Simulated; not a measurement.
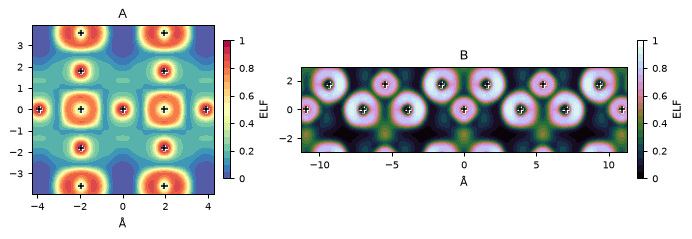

The electron localisation function of 2 systems, each on a plane through atoms (crosses mark nuclei in the plane).

Method: Kohn-Sham DFT of a periodic cell, LDA, built-in PAW.

System 1: Cu3O2, the (100) plane of the conventional cell. Space group I4/mmm; a cell that goes back to a database of computed crystals (as listed there, or changed since), not necessarily the ambient phase.

```xyz
10
Lattice="3.9101 0.0000 0.0000 0.0000 3.9101 0.0000 0.0000 0.0000 7.1817" Properties=species:S:1:pos:R:3 pbc="T T T"
Cu    0.0000    0.0000    0.0000
Cu    1.9551    1.9551    3.5908
Cu    0.0000    1.9551    1.7954
Cu    1.9551    0.0000    5.3863
Cu    1.9551    0.0000    1.7954
Cu    0.0000    1.9551    5.3863
O     0.0000    1.9551    0.0000
O     1.9551    0.0000    3.5908
O     1.9551    0.0000    0.0000
O     0.0000    1.9551    3.5908
```

System 2: MoS2, the (110) plane of the calculation cell. Space group P6₃/mmc; a cell that goes back to a database of computed crystals (as listed there, or changed since), not necessarily the ambient phase; computed pressure about 20 GPa in this cell.

```xyz
12
Lattice="2.9970 0.0000 0.0000 -1.4985 2.5954 0.0000 0.0000 0.0000 21.8160" Properties=species:S:1:pos:R:3 pbc="T T T"
Mo    0.0000    1.7303    2.7270
Mo    0.0000    1.7303   13.6350
Mo    1.4985    0.8651    8.1810
Mo    1.4985    0.8651   19.0890
S     1.4985    0.8651    1.1593
S     1.4985    0.8651   12.0675
S     0.0000    1.7303    6.6133
S     0.0000    1.7303   17.5216
S     1.4985    0.8651    4.2945
S     1.4985    0.8651   15.2027
S     0.0000    1.7303    9.7485
S     0.0000    1.7303   20.6567
```

Match each panel to its system.

Answer. Panel A is system 1, Cu3O2: the plane holds Cu and O. Cu–O (1.80 Å): the ELF peaks at about 0.80 in the valence shell of O, 0.6 Å from its nucleus, and is about 0.25 at the midpoint: no localised pair shows between them. Panel B is system 2, MoS2: the plane holds Mo and S. Mo–S (2.33 Å): the ELF peaks at about 0.85 in the valence shell of S, 0.8 Å from its nucleus, and is about 0.45 at the midpoint.

Time and hardware: of two timed runs behind this (LDA cell relaxation; inputs of 5 to 12 atoms), the shorter took 58 s of wall time and the longer 87 s, on 2 to 4 threads of Arm Neoverse V1 or Arm Neoverse V2. Launch command of the longer: `dft run input.yaml --threads 4 --pin off --max-ram 11264MiB --backend cpu --events-out ev --progress --plain --runs-dir out`. The hosts were shared with other jobs. The program was a development build.
